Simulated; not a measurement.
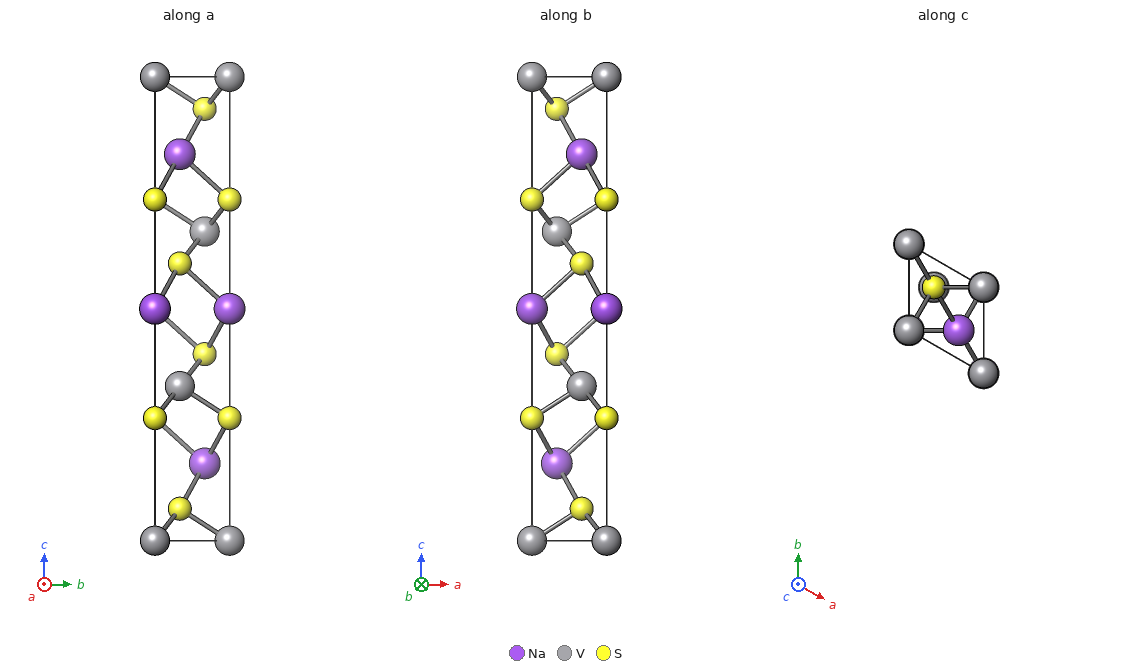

Shown here is a ball-and-stick view of the crystal, taken along the a axis, along the b axis and along the c axis. The frame is the conventional unit cell; atoms at its boundary are shown with their periodic copies.

Bonds shown: Na–S up to 3.47 Å, S–V up to 3.05 Å (cut-off distances).

The composition is NaVS₂.

### To which structure type does it belong?

Α-NaFeO₂ type.

### What kind of network do the bonds form?

With all bonds counted the structure is a three-dimensional framework. Leaving out the bonds to Na, what remains is VS2 layers parallel to (001).

It goes back to a structure listed in the Materials Project. The cell was then strained or its atoms displaced on purpose. It was run through an electronic-structure code as a DFT input.

Cost: the run behind this (4 atoms in its input) took 16 s of wall time on 2 threads of Arm Neoverse V2, with a peak memory of 0.58 GiB. The host was shared, so the time is rough. The program was a development build.
